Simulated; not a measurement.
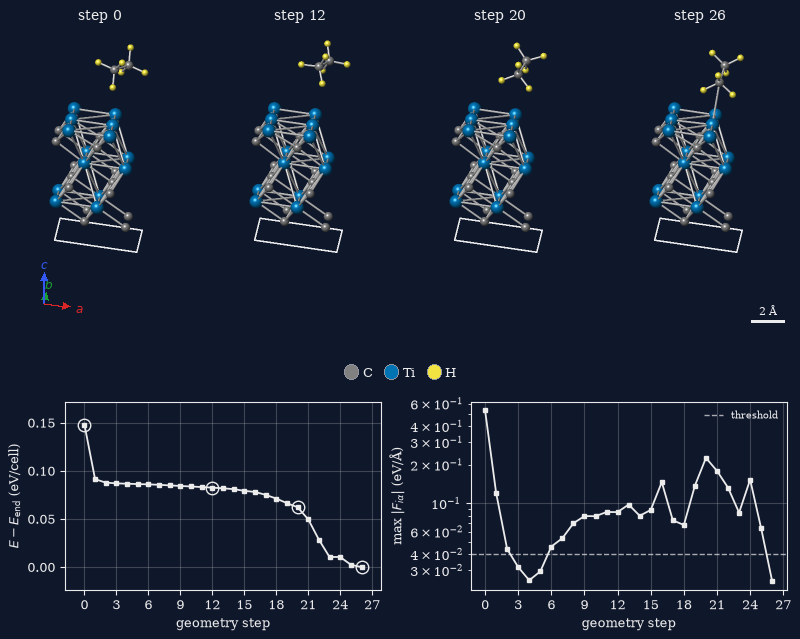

Frames of a constrained relaxation of a slab of composition Ti6H3C7 (cut from the Fm-3m phase), marked on the history of the run. Style: ball-and-stick. Shown: the cell of the calculation, outlined in the plane, without the vacuum (origin shifted), from a free direction.

Case: 1 C2H6 a cell, flat, over a top Ti site. The slab is the (1 1 1) face of TiC with C2H6 on it. 12 atoms are held fixed.

Computed with an electronic-structure code, DFT PBE+D3(BJ), scalar-relativistic, plane waves, PAW.

Input file:
```yaml
crystal:
  lattice:
    - [6.0686302345, 0.0, 0.0]
    - [-3.0343151173, 5.2555879493, 0.0]
    - [0.0, 0.0, 26.2683697968]
  atoms:
    - { symbol: C, position: [0.1666666667, 0.3333333333, 0.304548781] }
    - { symbol: C, position: [0.1666666667, 0.8333333333, 0.304548781] }
    - { symbol: C, position: [0.6666666667, 0.3333333333, 0.304548781] }
    - { symbol: C, position: [0.6666666667, 0.8333333333, 0.304548781] }
    - { symbol: Ti, position: [0.3333333333, 0.1666666667, 0.351706407] }
    - { symbol: Ti, position: [0.3333333333, 0.6666666667, 0.351706407] }
    - { symbol: Ti, position: [0.8333333333, 0.1666666667, 0.351706407] }
    - { symbol: Ti, position: [0.8333333333, 0.6666666667, 0.351706407] }
    - { symbol: C, position: [0.5, 0.5, 0.398864033] }
    - { symbol: C, position: [0.5, 0.0, 0.398864033] }
    - { symbol: C, position: [0.0, 0.5, 0.398864033] }
    - { symbol: C, position: [0.0, 0.0, 0.398864033] }
    - { symbol: Ti, position: [0.6666666667, 0.3333333333, 0.4453423092] }
    - { symbol: Ti, position: [0.6666666667, 0.8333333333, 0.4453423092] }
    - { symbol: Ti, position: [0.1666666667, 0.3333333333, 0.4453423092] }
    - { symbol: Ti, position: [0.1666666667, 0.8333333333, 0.4453423092] }
    - { symbol: C, position: [0.8333333333, 0.6666666667, 0.4965272812] }
    - { symbol: C, position: [0.8333333333, 0.1666666667, 0.4965272812] }
    - { symbol: C, position: [0.3333333333, 0.6666666667, 0.4965272812] }
    - { symbol: C, position: [0.3333333333, 0.1666666667, 0.4965272812] }
    - { symbol: Ti, position: [0.0, 0.5, 0.5364865737] }
    - { symbol: Ti, position: [0.0, 0.0, 0.5364865737] }
    - { symbol: Ti, position: [0.5, 0.5, 0.5364865737] }
    - { symbol: Ti, position: [0.5, 0.0, 0.5364865737] }
    - { symbol: C, position: [0.6709733374, 0.3612831884, 0.6681011363] }
    - { symbol: C, position: [0.5179535388, 0.0723886909, 0.6681011363] }
    - { symbol: H, position: [0.6889337225, 0.4336599279, 0.7075896926] }
    - { symbol: H, position: [0.5738413286, 0.4382909653, 0.6442816147] }
    - { symbol: H, position: [0.8638720592, 0.4265914468, 0.6524321015] }
    - { symbol: H, position: [0.6150746409, -0.0046458429, 0.6919206578] }
    - { symbol: H, position: [0.5, 0.0, 0.6286125799] }
    - { symbol: H, position: [0.3250370641, 0.007065627, 0.683770171] }
basis:
  ecutwfc: 420
kpoints:
  mp_grid: { grid: [4, 4, 1] }
hamiltonian:
  xc: pbe
  dispersion: d3bj
scf:
  occupations: { method: gaussian, width: 0.1 }
output:
  forces: true
  eigenvalues: true
  write_density: true
  write_potential: true
  elf: true
  volumetric_format: npy
relax:
  adjacent_minimum: "off"
  f_tol: 0.04
  max_steps: 100
  constraints: [{ sites: [0, 1, 2, 3, 4, 5, 6, 7, 8, 9, 10, 11] }]
efield:
  axis: 3
  dipole_correction: true
  ramp_width: 0.04
```

Command:
```bash
dft run input.yaml --threads 4 --pin off --max-ram 10240MiB --backend cpu --events-out ev --progress --plain --runs-dir out
```

What happens along the run?

The energy falls by 0.148 eV per cell of the calculation in 26 geometry steps. The largest force component left free by the constraints goes from 0.53 to 0.025 eV/Å. The forces were under the threshold at step 3 (counted from 0), but the run went on from there. H32 moves most: 1.74 Å at 15° to the normal (−c side). By element the largest moves are H 1.74 Å, C 0.83 Å, Ti 0.06 Å. The cell doesn't change. Some distances before and after: Ti24–C26 3.480 → 2.690 Å, Ti21–Ti24 3.034 → 3.083 Å, Ti13–Ti24 2.967 → 3.015 Å, Ti21–Ti24 (another image) 3.034 → 2.988 Å. New near contacts form, among them: Ti24–C26 (3.48 → 2.69 Å). Bond angles that change, for instance: H30–C26–H31 109.1° → 105.0°, C25–C26–H30 109.8° → 113.5°, H30–C26–H32 109.1° → 105.5°. From step 0 to 12: H31 moves most (0.65 Å), energy −65.6 meV per cell of the calculation. From step 12 to 20: H32 moves most (1.00 Å), energy −20.3 meV per cell of the calculation. From step 20 to 26: H30 moves most (0.67 Å), energy −62.3 meV per cell of the calculation.

```json
{"step": "0", "E − E(0), meV/atom": "0.00", "largest force component, eV/Å": "0.5330"}
{"step": "1", "E − E(0), meV/atom": "-1.77", "largest force component, eV/Å": "0.1210"}
{"step": "2", "E − E(0), meV/atom": "-1.89", "largest force component, eV/Å": "0.0440"}
{"step": "3", "E − E(0), meV/atom": "-1.91", "largest force component, eV/Å": "0.0318"}
{"step": "4", "E − E(0), meV/atom": "-1.92", "largest force component, eV/Å": "0.0251"}
{"step": "5", "E − E(0), meV/atom": "-1.93", "largest force component, eV/Å": "0.0294"}
{"step": "6", "E − E(0), meV/atom": "-1.94", "largest force component, eV/Å": "0.0460"}
{"step": "7", "E − E(0), meV/atom": "-1.96", "largest force component, eV/Å": "0.0535"}
{"step": "8", "E − E(0), meV/atom": "-1.98", "largest force component, eV/Å": "0.0700"}
{"step": "9", "E − E(0), meV/atom": "-1.99", "largest force component, eV/Å": "0.0796"}
{"step": "10", "E − E(0), meV/atom": "-2.01", "largest force component, eV/Å": "0.0794"}
{"step": "11", "E − E(0), meV/atom": "-2.03", "largest force component, eV/Å": "0.0856"}
{"step": "12", "E − E(0), meV/atom": "-2.05", "largest force component, eV/Å": "0.0855"}
{"step": "13", "E − E(0), meV/atom": "-2.07", "largest force component, eV/Å": "0.0979"}
{"step": "14", "E − E(0), meV/atom": "-2.10", "largest force component, eV/Å": "0.0800"}
{"step": "15", "E − E(0), meV/atom": "-2.15", "largest force component, eV/Å": "0.0889"}
{"step": "16", "E − E(0), meV/atom": "-2.19", "largest force component, eV/Å": "0.1464"}
{"step": "17", "E − E(0), meV/atom": "-2.28", "largest force component, eV/Å": "0.0738"}
{"step": "18", "E − E(0), meV/atom": "-2.40", "largest force component, eV/Å": "0.0678"}
{"step": "19", "E − E(0), meV/atom": "-2.55", "largest force component, eV/Å": "0.1377"}
{"step": "20", "E − E(0), meV/atom": "-2.69", "largest force component, eV/Å": "0.2265"}
{"step": "21", "E − E(0), meV/atom": "-3.08", "largest force component, eV/Å": "0.1793"}
{"step": "22", "E − E(0), meV/atom": "-3.74", "largest force component, eV/Å": "0.1325"}
{"step": "23", "E − E(0), meV/atom": "-4.30", "largest force component, eV/Å": "0.0846"}
{"step": "24", "E − E(0), meV/atom": "-4.30", "largest force component, eV/Å": "0.1532"}
{"step": "25", "E − E(0), meV/atom": "-4.55", "largest force component, eV/Å": "0.0638"}
{"step": "26", "E − E(0), meV/atom": "-4.63", "largest force component, eV/Å": "0.0246"}
```

Limits of the set-up: the periodic images lie only 6.1 Å apart, so the values are limited by the cell's size.
